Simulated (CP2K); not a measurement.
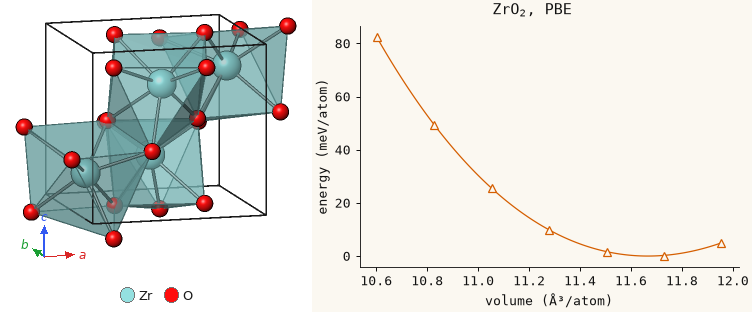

The plot gives the computed energy against volume for ZrO₂, space group Pca2_1 (No. 29). The conventional cell is drawn beside the plot.

Structure:
```cif
data_structure
_symmetry_space_group_name_H-M 'P 1'
_symmetry_Int_Tables_number 1
_cell_length_a 5.2600
_cell_length_b 5.0680
_cell_length_c 5.0770
_cell_angle_alpha 90.000
_cell_angle_beta 90.000
_cell_angle_gamma 90.000
_cell_volume 135.34
loop_
_atom_site_label
_atom_site_type_symbol
_atom_site_fract_x
_atom_site_fract_y
_atom_site_fract_z
_atom_site_occupancy
Zr1 Zr 0.53000 0.73300 0.25000 1
Zr2 Zr 0.47000 0.26700 0.75000 1
Zr3 Zr 0.03000 0.26700 0.25000 1
Zr4 Zr 0.97000 0.73300 0.75000 1
O1 O 0.72900 0.46300 0.50000 1
O2 O 0.27100 0.53700 0.00000 1
O3 O 0.22900 0.53700 0.50000 1
O4 O 0.77100 0.46300 0.00000 1
O5 O 0.86100 0.93200 0.39400 1
O6 O 0.13900 0.06800 0.89400 1
O7 O 0.36100 0.06800 0.39400 1
O8 O 0.63900 0.93200 0.89400 1
```

How it was computed, with CP2K 2026.2: DFT in Gaussian orbitals with a plane-wave density, no spin polarisation; energies at scaled volumes of the given cell, shape and fractions fixed, counted from the fit's minimum, third-order Birch-Murnaghan fit. Level: PBE.

- k mesh: 5×5×5
- occupations: Fermi–Dirac
- smearing width: 0.05 eV
- potentials: GTH PBE with UZH TZVP basis
- density cutoff: 8163 eV
- program settings: ngrids 4, basis sets Zr TZVP-MOLOPT-PBE-GTH-q12, basis sets O TZVP-MOLOPT-PBE-GTH-q6, cutoff ry 600 Ry, rel cutoff ry 60 Ry

From this curve and the settings, what does the calculation give for the pressure at the same points?

The pressure falls from 26.88 GPa at volume 10.60 Å³/atom to −5.28 GPa at 11.96 Å³/atom, and changes sign near 11.67 Å³/atom.

```
volume (Å³/atom)  pressure (GPa)
           10.60           26.88
           10.83           20.07
           11.05           13.93
           11.28            8.38
           11.50            3.36
           11.73           -1.18
           11.96           -5.28
```

Note: the atomic fractions, and in a volume scan the shape, are frozen while scaling, which makes layered, chain and framework solids too stiff.

Cost: the PBE equation of state behind this (12 atoms in its input) took 3.9 min of wall time on 8 threads of Intel Xeon 6975P-C (Granite Rapids). The host was shared with other jobs.
